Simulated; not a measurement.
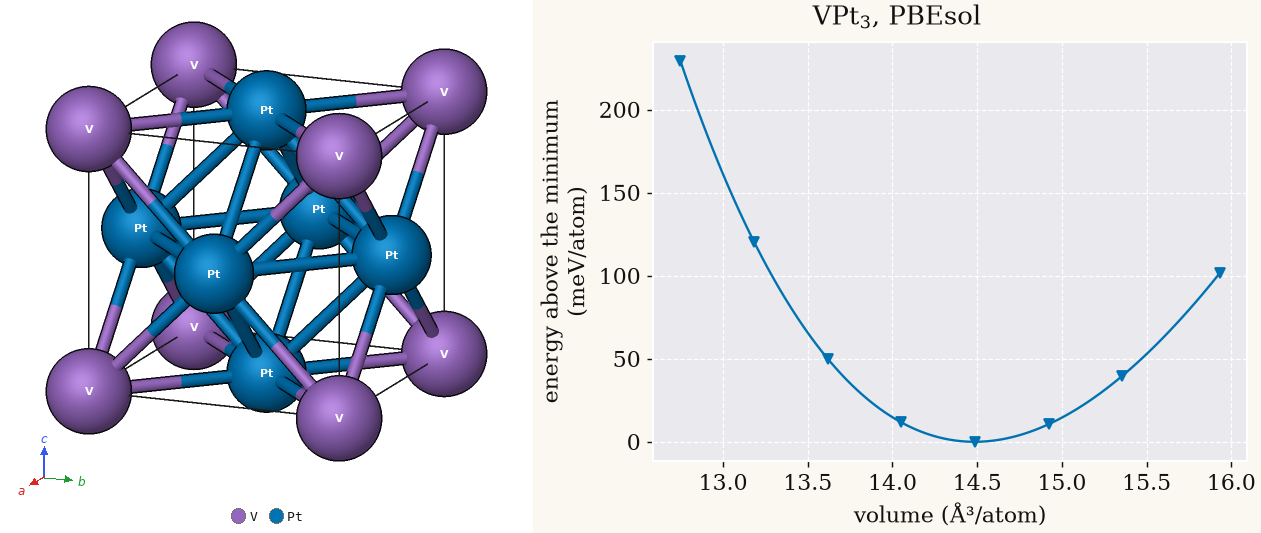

Plotted: energy above the minimum against volume for VPt₃, space group Pm-3m (No. 221). The conventional cell is drawn beside the plot.

The given structure:
```
CELL_PARAMETERS angstrom
3.86966 0.00000 0.00000
0.00000 3.86966 0.00000
0.00000 0.00000 3.86966
ATOMIC_POSITIONS crystal
V 0.00000 0.00000 0.00000
Pt 0.00000 0.50000 0.50000
Pt 0.50000 0.00000 0.50000
Pt 0.50000 0.50000 0.00000
```

Computed with an electronic-structure code: third-order Birch-Murnaghan fit to density functional energies at scaled volumes of the given relaxed cell, shape and atoms relaxed at each volume (as far as symmetry leaves them free); energies count from the fitted minimum; plane waves with PAW datasets, Γ-centred k mesh. Level: PBEsol, collinear spin. The state reached is ferromagnetic.

| setting | value |
| --- | --- |
| wave cutoff | 420 eV |
| k mesh | 12×12×12 |
| occupations | Gaussian |
| smearing width | 0.1 eV |

From this curve and the settings, what does the calculation give for the pressure and largest moment at the same points?

The pressure falls from 48.16 GPa at volume 12.748 Å³/atom to −20.33 GPa at 15.935 Å³/atom, and changes sign near 14.49 Å³/atom. The largest moment rises from 1.22 μB at volume 12.748 Å³/atom to 1.50 μB at 15.935 Å³/atom.

```
volume (Å³/atom)  pressure (GPa)  largest moment (μB)
          12.748           48.16                 1.22
          13.183           32.66                 1.26
          13.617           19.74                 1.29
          14.052            8.98                 1.33
          14.486            0.00                 1.37
          14.921           -7.48                 1.41
          15.356          -13.70                 1.44
          15.935          -20.33                 1.50
```

Wall-clock times with 4 atoms in the input, where recorded: PBEsol single point (7 runs), 38 to 46 s each; PBEsol cell relaxation, 2 min. They ran on one thread of Arm Neoverse V1. Launch command: `dft run input.yaml --threads 1 --pin off --max-ram 2560MiB --backend cpu --events-out ev --progress --plain --runs-dir out`. Each time covers all that its run computed. The hosts were shared, and the program was a development build.
